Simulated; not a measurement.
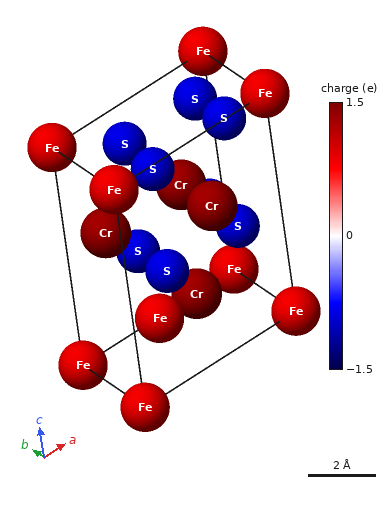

We look at a spheres-only model of the crystal slightly off an axis. The edges of the simulation cell are marked. The atoms of this Cr₂FeS₄ cell are coloured by their Bader charge.

The numbers come from an electronic-structure code, DFT, PAW plane waves, r2SCAN, using 500 eV cutoff, a 5×5×5 k-point grid, Methfessel-Paxton smearing of 0.021 eV, no spin polarisation (a spin-restricted run, not always the ground state). The pressure of the cell is -13 GPa.

Question: Which way does the charge move?

Answer: Most positive: Cr; most negative: S. Charges: about Cr +1.3 e; Fe +0.8 e; S -0.9 e.

The model is a structure as deposited in the Crystallography Open Database, scaled to 97.0 % of the listed volume; its atoms and cell weren't optimised. It was run through an electronic-structure code as a DFT input.

At this level of theory the cell isn't at rest (stretched, at -13 GPa), so its distances can differ from those at equilibrium, the more so the softer the solid.

Time and hardware: the run behind this (14 atoms in its input) took 2.6 min on one thread (processor not recorded). The program was a development build.
